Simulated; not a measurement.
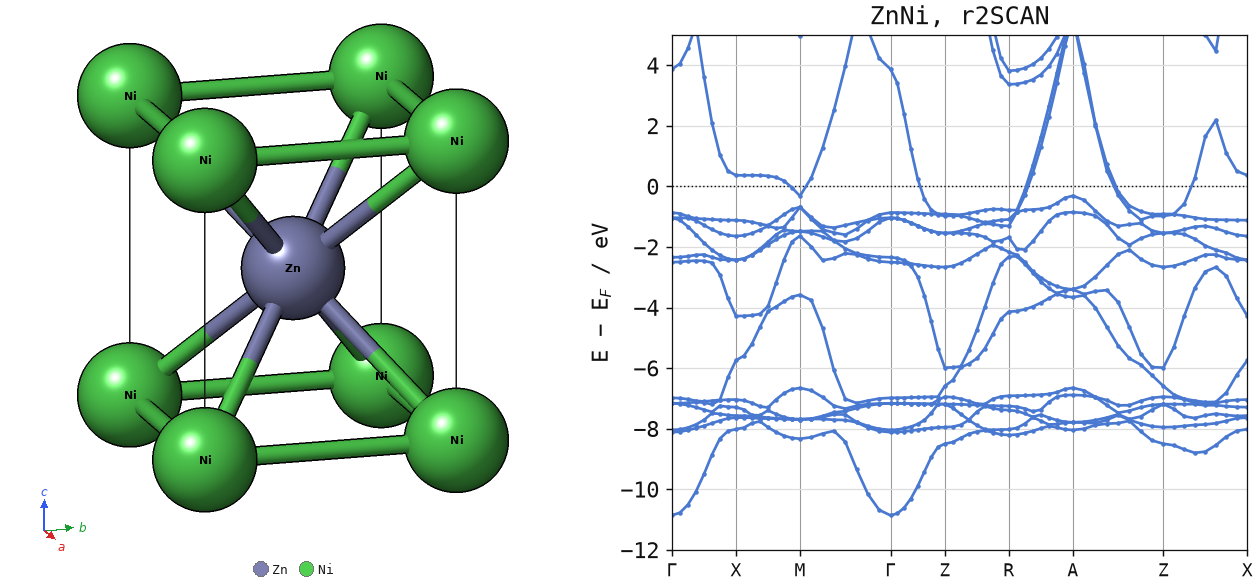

Band structure, beside the structure. Energies are counted from the Fermi level. The path runs straight from each named point to the next.

System: ZnNi, space group P4/mmm, 2 atoms in the cell.

Computed with an electronic-structure code: DFT, r2SCAN, all-electron PAW with datasets made for the crystal, scalar-relativistic, no spin polarisation, 12×12×10 k mesh, 320 eV cutoff, Fermi-Dirac smearing of 0.03 eV.

> Does this material conduct, going by its bands?

A metal: 2 bands cross the Fermi level along this path.

> On which lines of the path do bands cross the Fermi level?

Bands cross the Fermi level on X–M, M–Γ, Γ–Z, R–A, A–Z and Z–X, and not on Γ–X and Z–R.

The run has no spin polarisation, so a magnetic state may lie lower.

Run time: the run behind this (2 atoms in its input) took 43 s (wall time) on one thread of Arm Neoverse V1. The host was shared, so the time is rough. The program was a development build.
